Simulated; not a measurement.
LaLu₂V₃Ge₉

Input file:

```
crystal:
  lattice:
    - [-6.2354466449, 2.8e-09, 5.5284098705]
    - [3.11772332, -5.4000551999, 5.5284098705]
    - [3.1177233249, 5.400055197, 5.5284098706]
  atoms:
    - { symbol: Ge, position: [0.9157089079, 0.1105427449, 0.7219315172] }
    - { symbol: Ge, position: [0.2491122425, 0.4423338252, 0.0527948074] }
    - { symbol: Ge, position: [0.5806990938, 0.7725680512, 0.3921717261] }
    - { symbol: Ge, position: [0.0554193926, 0.2501083044, 0.4448588482] }
    - { symbol: Ge, position: [0.3902903777, 0.5856789399, 0.7797009607] }
    - { symbol: Ge, position: [0.7230592868, 0.9204802865, 0.1061553452] }
    - { symbol: Ge, position: [0.7763324215, 0.3903641314, 0.5851285904] }
    - { symbol: Ge, position: [0.1127146561, 0.7240596549, 0.9155915686] }
    - { symbol: Ge, position: [0.4455221052, 0.0557288591, 0.2503724217] }
    - { symbol: Ge, position: [0.0830334384, 0.888435897, 0.2784608109] }
    - { symbol: Ge, position: [0.4151806845, 0.2209850164, 0.6130392041] }
    - { symbol: Ge, position: [0.7524001866, 0.55826301, 0.942399321] }
    - { symbol: Ge, position: [0.9411132016, 0.7534276276, 0.5597262286] }
    - { symbol: Ge, position: [0.2771571748, 0.0836699992, 0.8879719846] }
    - { symbol: Ge, position: [0.6090299639, 0.4174576431, 0.2258936495] }
    - { symbol: Ge, position: [0.2261567839, 0.6145647883, 0.4118894777] }
    - { symbol: Ge, position: [0.5560181423, 0.9464944144, 0.7509248073] }
    - { symbol: Ge, position: [0.8919390707, 0.2754481031, 0.0858951566] }
    - { symbol: Lu, position: [0.7523057749, 0.0865622649, 0.4146837675] }
    - { symbol: Lu, position: [0.0830715537, 0.4169681975, 0.7532023197] }
    - { symbol: Lu, position: [0.4173347018, 0.7505860165, 0.0829741398] }
    - { symbol: Lu, position: [0.2438076739, 0.920700187, 0.5791647223] }
    - { symbol: La, position: [0.5850210099, 0.2483744794, 0.9145918728] }
    - { symbol: La, position: [0.9169052984, 0.5841377235, 0.2499168107] }
    - { symbol: V, position: [0.3296844031, 0.3322472949, 0.3368844112] }
    - { symbol: V, position: [0.6642689895, 0.6662774674, 0.667042319] }
    - { symbol: V, position: [0.9948057634, 0.9998091679, -0.0013586114] }
    - { symbol: V, position: [0.1601128474, 0.1680947518, 0.1677014463] }
    - { symbol: V, position: [0.5035442863, 0.498362357, 0.4964022853] }
    - { symbol: V, position: [0.8380586414, 0.8351215505, 0.8292257139] }
basis:
  ecutwfc: 420
kpoints:
  mp_grid: { grid: [3, 3, 3] }
hamiltonian:
  xc: pbe
scf:
  occupations: { method: gaussian, width: 0.05 }
output:
  forces: true
  stress: true
  eigenvalues: true
  write_density: true
  write_potential: true
  elf: true
  volumetric_format: npy
relax:
  adjacent_minimum: "off"
  f_tol: 0.03
  max_steps: 45
  cell: { stress_tol: 0.2 }
```

Launched as:

```sh
dft run input.yaml --threads 8 --pin off --max-ram 14336MiB --backend cpu --events-out ev --progress --plain --runs-dir out
```

The fields are those of the run's last geometry, not of the input's.

Computed without spin polarisation.

These are results of DFT PBE, scalar-relativistic, plane waves, PAW, not measurements.

Predict the valence pseudo-density and electron localisation function between the atoms.

Answer. Ge–Ge (2.55 Å): ρ is about 0.39 e/Å³ halfway; the ELF reaches about 0.60 near the midpoint.
Lu–Ge (3.09 Å): the density is about 0.16 e/Å³ at the midpoint; the ELF peaks at about 0.50 in the valence shell of Ge, 1.2 Å from its nucleus, and drops to about 0.10 between the two atoms: no localised pair shows between them.
La–Ge (3.14 Å): ρ at the midpoint is about 0.17 e/Å³; the ELF is about 0.15 at the midpoint (no localised pair shows between them).
Ge–Ge (2.57 Å): ρ at the midpoint is about 0.38 e/Å³; the ELF reaches about 0.55 near the midpoint.

Does the calculation make it a metal, or give it a gap?

Answer. It has no gap at the Fermi level at this level of theory.

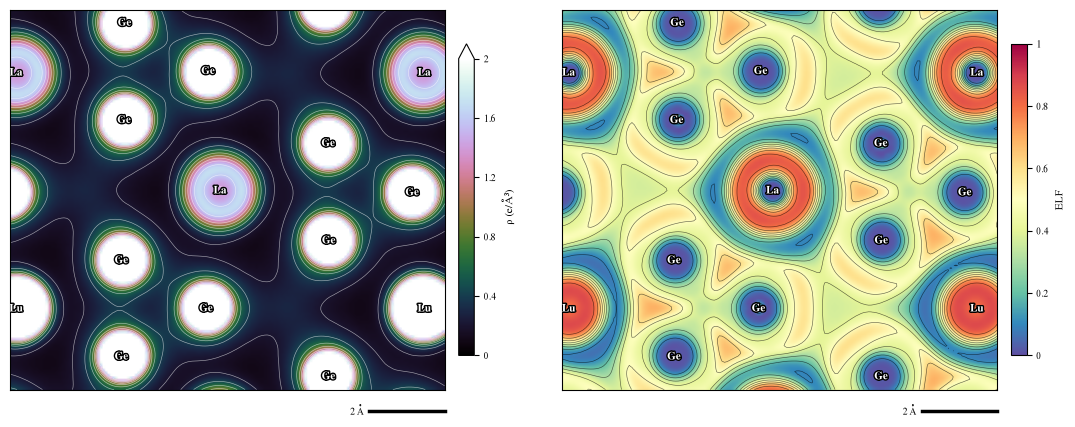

Computed valence pseudo-density and electron localisation function on the (111) plane of the calculation cell, in this order. 

Core electrons are frozen (PAW), and the valence fields are smoothed inside the atomic spheres.

Time and hardware: the PBE cell relaxation behind this (30 atoms in its input) took 7 min of wall time on 8 threads of Arm Neoverse V1, with a peak memory of 6.4 GiB. The host was shared, so the time is rough. The program was a development build.
